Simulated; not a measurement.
# Run report: SiP$_{2}$O$_{7}$, field-gradient calculation (part 2 of 2)

Continued. System: SiP$_{2}$O$_{7}$ (P2₁/c, 20 atoms in the cell). Method: DFT, PBE, plane waves, PAW, spin-polarised; cutoff 420 eV, 6×3×4 k-mesh, Fermi–Dirac smearing of 0.02 eV, collinear spins. The structure derives from an entry of the Crystallography Open Database. Some settings of this run were made unusual or wrong on purpose.

Geometry of the input (Å; fractional positions):
```
4.3042  0.0000  0.0000
0.0000  7.1505  0.0000
-1.5030  0.0000  6.1168
Si 0.5000  0.5000  0.5000
Si 0.5000  0.0000  0.0000
P  0.8871  0.6117  0.1829
P  0.1129  0.1117  0.3171
P  0.1129  0.3883  0.8171
P  0.8871  0.8883  0.6829
O  0.6495  0.4887  0.2626
O  0.3505  0.9887  0.2374
O  0.3505  0.5113  0.7374
O  0.6495  0.0113  0.7626
O  0.7359  0.7930  0.0911
O  0.2641  0.2930  0.4089
O  0.2641  0.2070  0.9089
O  0.7359  0.7070  0.5911
O  0.1901  0.6434  0.3610
O  0.8099  0.1434  0.1390
O  0.8099  0.3566  0.6390
O  0.1901  0.8566  0.8610
O  0.0000  0.5000  0.0000
O  0.0000  0.0000  0.5000
```

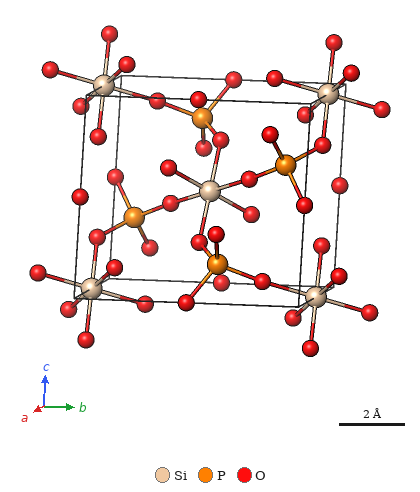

Fig. 1: The structure (ball-and-stick view of the cell of the calculation, seen slightly off an axis; bonded neighbours outside the cell are drawn too).

## Output, continued
```
--- Forces (eV/Å), atoms counted from 1 ---
  atom   1  Si     0.00000000     0.00000000     0.00000000
  atom   2  Si     0.00000000     0.00000000     0.00000000
  atom   3  P     -0.05202286    -0.07389307     0.15800398
  atom   4  P      0.05202286    -0.07389307    -0.15800398
  atom   5  P      0.05202286     0.07389307    -0.15800398
  atom   6  P     -0.05202286     0.07389307     0.15800398
  atom   7  O     -0.22835594    -0.28341418    -0.07563517
  atom   8  O      0.22835594    -0.28341418     0.07563517
  atom   9  O      0.22835594     0.28341418     0.07563517
  atom  10  O     -0.22835594     0.28341418    -0.07563517
  atom  11  O     -0.11376722     0.31658958    -0.15851388
  atom  12  O      0.11376722     0.31658958     0.15851388
  atom  13  O      0.11376722    -0.31658958     0.15851388
  atom  14  O     -0.11376722    -0.31658958    -0.15851388
  atom  15  O      0.19014586     0.25896218     0.21157466
  atom  16  O     -0.19014586     0.25896218    -0.21157466
  atom  17  O     -0.19014586    -0.25896218    -0.21157466
  atom  18  O      0.19014586    -0.25896218     0.21157466
  atom  19  O      0.00000000     0.00000000     0.00000000
  atom  20  O      0.00000000     0.00000000     0.00000000
  max |Σ_I F_I| component: 2.78e-17 eV/Å
--- Stress (GPa, compression-positive) ---
        8.268479      -0.000000       0.247511
       -0.000000       8.835484      -0.000000
        0.247541      -0.000000       8.104549
  P = ⅓ Tr σ = 8.4028 GPa (84.028 kbar)
--- PAW observables at the nuclei: V_zz in 10²¹ V/m², potentials from the cell's mean, atoms counted from 1 ---
  atom   1  Si V_zz =    +3.412394   η = 0.3033   by run symmetry: allowed
            electrostatic potential = -1356.341964 V   contact ρ = 12798.086217 e/Å³   contact ρ_s (e/Å³): all electrons -0.000003, valence -0.000003
  atom   2  Si V_zz =    +3.412394   η = 0.3033   by run symmetry: allowed
            electrostatic potential = -1356.341964 V   contact ρ = 12798.086217 e/Å³   contact ρ_s (e/Å³): all electrons -0.000003, valence -0.000003
  atom   3  P  V_zz =    +4.774912   η = 0.2733   by run symmetry: allowed
            electrostatic potential = -1490.387205 V   contact ρ = 16005.564252 e/Å³   contact ρ_s (e/Å³): all electrons -0.000007, valence -0.000006
  atom   4  P  V_zz =    +4.774912   η = 0.2733   by run symmetry: allowed
            electrostatic potential = -1490.387205 V   contact ρ = 16005.564252 e/Å³   contact ρ_s (e/Å³): all electrons -0.000007, valence -0.000006
  atom   5  P  V_zz =    +4.774912   η = 0.2733   by run symmetry: allowed
            electrostatic potential = -1490.387205 V   contact ρ = 16005.564252 e/Å³   contact ρ_s (e/Å³): all electrons -0.000007, valence -0.000006
  atom   6  P  V_zz =    +4.774912   η = 0.2733   by run symmetry: allowed
            electrostatic potential = -1490.387205 V   contact ρ = 16005.564252 e/Å³   contact ρ_s (e/Å³): all electrons -0.000007, valence -0.000006
  atom   7  O  V_zz =   +12.187972   η = 0.4227   by run symmetry: allowed   C_q = -7.5385 MHz
            electrostatic potential = -622.791412 V   contact ρ = 2154.977549 e/Å³   contact ρ_s (e/Å³): all electrons +0.000004, valence +0.000004
  atom   8  O  V_zz =   +12.187972   η = 0.4227   by run symmetry: allowed   C_q = -7.5385 MHz
            electrostatic potential = -622.791412 V   contact ρ = 2154.977549 e/Å³   contact ρ_s (e/Å³): all electrons +0.000004, valence +0.000004
  atom   9  O  V_zz =   +12.187972   η = 0.4227   by run symmetry: allowed   C_q = -7.5385 MHz
            electrostatic potential = -622.791412 V   contact ρ = 2154.977549 e/Å³   contact ρ_s (e/Å³): all electrons +0.000004, valence +0.000004
  atom  10  O  V_zz =   +12.187972   η = 0.4227   by run symmetry: allowed   C_q = -7.5385 MHz
            electrostatic potential = -622.791412 V   contact ρ = 2154.977549 e/Å³   contact ρ_s (e/Å³): all electrons +0.000004, valence +0.000004
  atom  11  O  V_zz =   +13.619329   η = 0.1463   by run symmetry: allowed   C_q = -8.4239 MHz
            electrostatic potential = -622.586590 V   contact ρ = 2153.553029 e/Å³   contact ρ_s (e/Å³): all electrons -0.000002, valence -0.000003
  atom  12  O  V_zz =   +13.619329   η = 0.1463   by run symmetry: allowed   C_q = -8.4239 MHz
            electrostatic potential = -622.586590 V   contact ρ = 2153.553029 e/Å³   contact ρ_s (e/Å³): all electrons -0.000002, valence -0.000003
  atom  13  O  V_zz =   +13.619329   η = 0.1463   by run symmetry: allowed   C_q = -8.4239 MHz
            electrostatic potential = -622.586590 V   contact ρ = 2153.553029 e/Å³   contact ρ_s (e/Å³): all electrons -0.000002, valence -0.000003
  atom  14  O  V_zz =   +13.619329   η = 0.1463   by run symmetry: allowed   C_q = -8.4239 MHz
            electrostatic potential = -622.586590 V   contact ρ = 2153.553029 e/Å³   contact ρ_s (e/Å³): all electrons -0.000002, valence -0.000003
  atom  15  O  V_zz =   +12.415691   η = 0.3259   by run symmetry: allowed   C_q = -7.6794 MHz
            electrostatic potential = -622.812756 V   contact ρ = 2154.772668 e/Å³   contact ρ_s (e/Å³): all electrons +0.000003, valence +0.000003
  atom  16  O  V_zz =   +12.415691   η = 0.3259   by run symmetry: allowed   C_q = -7.6794 MHz
            electrostatic potential = -622.812756 V   contact ρ = 2154.772668 e/Å³   contact ρ_s (e/Å³): all electrons +0.000003, valence +0.000003
  atom  17  O  V_zz =   +12.415691   η = 0.3259   by run symmetry: allowed   C_q = -7.6794 MHz
            electrostatic potential = -622.812756 V   contact ρ = 2154.772668 e/Å³   contact ρ_s (e/Å³): all electrons +0.000003, valence +0.000003
  atom  18  O  V_zz =   +12.415691   η = 0.3259   by run symmetry: allowed   C_q = -7.6794 MHz
            electrostatic potential = -622.812756 V   contact ρ = 2154.772668 e/Å³   contact ρ_s (e/Å³): all electrons +0.000003, valence +0.000003
  atom  19  O  V_zz =   +16.675991   η = 0.0537   by run symmetry: allowed   C_q = -10.3145 MHz
            electrostatic potential = -621.446619 V   contact ρ = 2152.027136 e/Å³   contact ρ_s (e/Å³): all electrons -0.000001, valence -0.000001
  atom  20  O  V_zz =   +16.675991   η = 0.0537   by run symmetry: allowed   C_q = -10.3145 MHz
            electrostatic potential = -621.446619 V   contact ρ = 2152.027136 e/Å³   contact ρ_s (e/Å³): all electrons -0.000001, valence -0.000001
--- Band table (eV; the first three rows and the last of 56) ---
  k-point 0 ↑: bands = ["-15.6540", "-15.0165", "-14.0481", "-14.0298", "-13.1889", "-13.0641", "-12.3337", "-12.1172", "-12.0766", "-12.0045", "-11.8450", "-11.6142", "-11.5707", "-11.4749", "-4.7257", "-4.6895", "-4.6593", "-2.9300", "-1.6297", "-1.3158", "-0.9209", "-0.7088", "-0.6822", "-0.4420", "-0.2223", "0.5228", "1.1028", "1.1123", "1.7798", "1.8993", "2.0883", "2.1207", "2.4884", "2.5840", "2.7851", "3.0318", "3.1098", "3.3511", "3.7497", "3.9674", "4.0437", "4.1126", "4.3903", "4.4847", "4.7166", "4.8922", "5.1258", "5.2864", "5.2997", "5.4233", "5.5143", "5.6135", "5.6496", "5.8102", "5.9639", "6.6095", "12.0464", "14.3924", "14.7770", "14.8077", "15.1859", "15.5424", "15.7823", "15.8186", "16.0742", "16.1140", "16.5178", "16.5596", "16.9361", "17.1105", "17.3459", "17.4284", "18.0880", "18.7064", "18.7535", "18.7928", "19.2219", "19.6738", "19.9640", "20.5223", "20.5709", "20.6266", "20.9121", "21.1856"]
  k-point 1 ↑: bands = ["-15.5402", "-15.0207", "-14.3291", "-14.1767", "-12.9837", "-12.7985", "-12.5050", "-12.1357", "-12.0020", "-11.9840", "-11.8513", "-11.6105", "-11.5682", "-11.4800", "-5.3087", "-4.9946", "-3.7885", "-2.6161", "-1.6249", "-1.3269", "-1.2992", "-0.8310", "-0.5521", "-0.3556", "-0.0686", "0.5254", "0.8051", "0.8701", "1.6457", "1.8455", "2.1143", "2.2467", "2.5565", "2.6783", "2.7993", "3.2042", "3.3576", "3.4782", "3.7001", "3.8210", "3.8309", "4.2318", "4.3839", "4.6750", "4.7227", "4.7351", "5.0715", "5.1043", "5.2752", "5.2996", "5.5535", "5.6326", "5.6449", "5.8901", "6.0762", "6.5632", "12.5402", "14.3620", "14.6056", "14.8573", "15.0605", "15.3224", "15.5283", "15.7433", "15.7641", "16.4140", "16.5263", "16.7034", "16.9564", "17.2731", "17.4795", "17.5182", "18.0392", "18.6458", "18.7549", "18.8988", "19.5366", "19.5408", "20.1061", "20.4091", "20.4859", "20.7785", "20.8940", "21.0237"]
  k-point 2 ↑: bands = ["-15.2437", "-15.2437", "-14.3973", "-14.3973", "-12.7833", "-12.7833", "-12.3087", "-12.3087", "-11.9912", "-11.9912", "-11.7358", "-11.7358", "-11.5064", "-11.5064", "-5.3840", "-5.3840", "-2.8512", "-2.8512", "-1.5553", "-1.5553", "-1.1181", "-1.1181", "-0.4628", "-0.4628", "0.3639", "0.3639", "0.5574", "0.5574", "1.6832", "1.6832", "2.1679", "2.1679", "2.7151", "2.7151", "3.2989", "3.2989", "3.4107", "3.4107", "3.6732", "3.6732", "3.9519", "3.9519", "4.4556", "4.4556", "4.8825", "4.8825", "5.0291", "5.0291", "5.1448", "5.1448", "5.6111", "5.6111", "5.7466", "5.7466", "6.4031", "6.4031", "13.6402", "13.6402", "14.4134", "14.4134", "15.2426", "15.2426", "15.7688", "15.7688", "16.0563", "16.0563", "16.2582", "16.2582", "17.3993", "17.3993", "17.7792", "17.7792", "18.1459", "18.1459", "18.8856", "18.8856", "19.6911", "19.6911", "20.2248", "20.2248", "20.4931", "20.4931", "20.9452", "20.9452"]
  k-point 27 ↓: bands = ["-14.9876", "-14.9876", "-14.0802", "-14.0802", "-13.1013", "-13.1013", "-12.3899", "-12.3899", "-12.1710", "-12.1710", "-11.9543", "-11.9543", "-11.6742", "-11.6742", "-4.8356", "-4.8356", "-3.2400", "-3.2400", "-1.7080", "-1.7080", "-0.7298", "-0.7298", "-0.4273", "-0.4273", "-0.0877", "-0.0877", "1.0671", "1.0671", "1.8627", "1.8627", "2.0971", "2.0971", "2.5238", "2.5238", "3.0749", "3.0749", "3.2126", "3.2126", "4.0226", "4.0226", "4.3023", "4.3023", "4.3691", "4.3691", "4.9381", "4.9381", "5.1591", "5.1591", "5.4641", "5.4641", "5.6491", "5.6491", "5.8657", "5.8657", "6.1006", "6.1006", "13.2265", "13.2265", "14.7238", "14.7238", "15.3621", "15.3621", "15.5268", "15.5268", "16.1013", "16.1013", "16.5602", "16.5602", "17.4452", "17.4452", "17.9719", "17.9719", "18.3650", "18.3650", "19.3399", "19.3399", "19.5917", "19.5917", "20.3282", "20.3282", "20.3921", "20.3921", "20.8803", "20.8803"]
--- Löwdin populations: 20 sites ---
  site symbol       q [e]    m [muB]
     0     Si      2.3317    -0.0000
     1     Si      2.3317    -0.0000
     2      P      2.7498    -0.0000
     3      P      2.7498    -0.0000
     4      P      2.7498    -0.0000
     5      P      2.7498    -0.0000
     6      O      6.7457     0.0000
     7      O      6.7457     0.0000
     8      O      6.7457     0.0000
     9      O      6.7457     0.0000
    10      O      6.7581     0.0000
    11      O      6.7581     0.0000
    12      O      6.7581     0.0000
    13      O      6.7581     0.0000
    14      O      6.7457     0.0000
    15      O      6.7457     0.0000
    16      O      6.7457     0.0000
    17      O      6.7457     0.0000
    18      O      6.7377     0.0000
    19      O      6.7377     0.0000
  spilling = 0.016645 (of n_electrons = 112.000000)
```

## File populations.tsv
```
# site	symbol	l	j	q_up	q_dn
# orbitals = lowdin
# n_electrons = 112.000000
# spilling = 0.016645
0	Si	0_3S	-	0.357517	0.357517
0	Si	1_3P	-	0.808352	0.808352
1	Si	0_3S	-	0.357517	0.357517
1	Si	1_3P	-	0.808352	0.808352
2	P	0_3S	-	0.374873	0.374873
2	P	1_3P	-	1.000010	1.000010
3	P	0_3S	-	0.374873	0.374873
3	P	1_3P	-	1.000010	1.000010
4	P	0_3S	-	0.374873	0.374873
4	P	1_3P	-	1.000010	1.000010
5	P	0_3S	-	0.374873	0.374873
5	P	1_3P	-	1.000010	1.000010
6	O	0_2S	-	0.821218	0.821218
6	O	1_2P	-	2.551648	2.551648
7	O	0_2S	-	0.821218	0.821218
7	O	1_2P	-	2.551648	2.551648
8	O	0_2S	-	0.821218	0.821218
8	O	1_2P	-	2.551648	2.551648
9	O	0_2S	-	0.821218	0.821218
9	O	1_2P	-	2.551648	2.551648
10	O	0_2S	-	0.806173	0.806173
10	O	1_2P	-	2.572861	2.572861
11	O	0_2S	-	0.806173	0.806173
11	O	1_2P	-	2.572861	2.572861
12	O	0_2S	-	0.806173	0.806173
12	O	1_2P	-	2.572861	2.572861
13	O	0_2S	-	0.806173	0.806173
13	O	1_2P	-	2.572861	2.572861
14	O	0_2S	-	0.817518	0.817518
14	O	1_2P	-	2.555316	2.555316
15	O	0_2S	-	0.817518	0.817518
15	O	1_2P	-	2.555316	2.555316
16	O	0_2S	-	0.817518	0.817518
16	O	1_2P	-	2.555316	2.555316
17	O	0_2S	-	0.817518	0.817518
17	O	1_2P	-	2.555316	2.555316
18	O	0_2S	-	0.788876	0.788876
18	O	1_2P	-	2.579957	2.579957
19	O	0_2S	-	0.788876	0.788876
19	O	1_2P	-	2.579957	2.579957
```

## Outcome

| quantity | value |
| --- | --- |
| outcome | converged |
| space group (tolerance 0.01 Å) | P2₁/c (14) |
| electrons treated | 112 |
| free energy | −12247.4449 eV |
| Fermi energy | 9.333 eV |
| gap on the k-point mesh | 5.44 eV |
| net moment of the cell | 0.00 μB |
| integrated absolute moment | 0.00 μB |
| pressure | 8.40 GPa |
| field gradient V_zz (10²¹ V/m²) | Si 3.41, Si 3.41, P 4.77, P 4.77, P 4.77, P 4.77, O 12.19, O 12.19 (the first 8 of 20 sites) |
| largest force (length of the vector) | 0.385 eV/Å |
| wall time | 97 s |
| peak memory | 0.92 GiB |

## Remarks

The input was spoiled on purpose: an impossible spin (`magnetization`). It hardly changed the energy here: the run converged to that of the sound run within 1 meV per atom. The program warns: some starting moments were not kept.

Hardware used for the timed run behind this: one thread of Intel Xeon 6975P-C (Granite Rapids). The host was shared with other jobs. The program was a development build.
